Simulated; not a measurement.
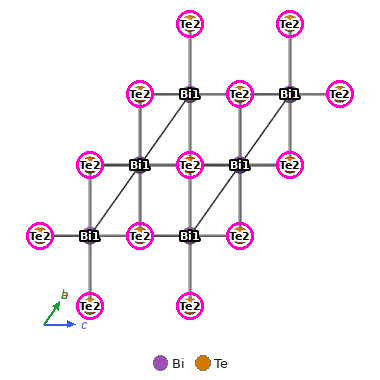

The system is BiTe (Fm-3m, No. 225; 2 atoms in the cell); the picture shows the reference structure. Atom Te2 is moved over a plane while all other atoms and the cell stay fixed (its periodic images move with it) (x, y and z along the cube axes). The first coordinate is: shift of Te2 along the Cartesian direction [1 1 0]; the second: shift of Te2 along z. The grid has 5 × 5 points; 9 points were computed and 16 follow by symmetry. Points are written as (first, second). Energies: eV per cell, counted from the lowest grid point. Level of theory: DFT PBEsol, scalar-relativistic, plane waves, PAW. Settings: cutoff 420 eV, k-mesh 16×16×16, gaussian smearing 0.15 eV, no spin polarisation.

Its coordinates:

```
CELL_PARAMETERS angstrom
0.00000 3.19715 3.19715
3.19715 0.00000 3.19715
3.19715 3.19715 0.00000
ATOMIC_POSITIONS crystal
Bi 0.00000 0.00000 0.00000
Te 0.50000 0.50000 0.50000
```

Range: shift of Te2 along the Cartesian direction [1 1 0] from −0.450 to 0.450 Å; shift of Te2 along z from −0.450 to 0.450 Å.

### What will the energy surface look like?

The lowest grid point is at (0.000 Å, 0.000 Å). It is the only kind of minimum in the scanned range. The highest grid point, (−0.450 Å, −0.450 Å), lies 0.545 eV above the lowest. Near the minimum the well is nearly round, with a curvature of about 2.9 eV/Å².

```tsv
second ↓, first →	−0.450	−0.225	0.000	0.225	0.450
0.450	0.545	0.400	0.351	0.400	0.545
0.225	0.347	0.148	0.078	0.148	0.347
0.000	0.295	0.076	0.000	0.076	0.295
−0.225	0.347	0.148	0.078	0.148	0.347
−0.450	0.545	0.400	0.351	0.400	0.545
```

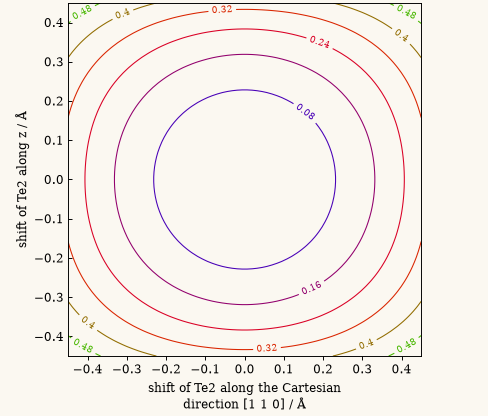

In the figure: contour lines labelled in eV. Between grid points the surface is interpolated.
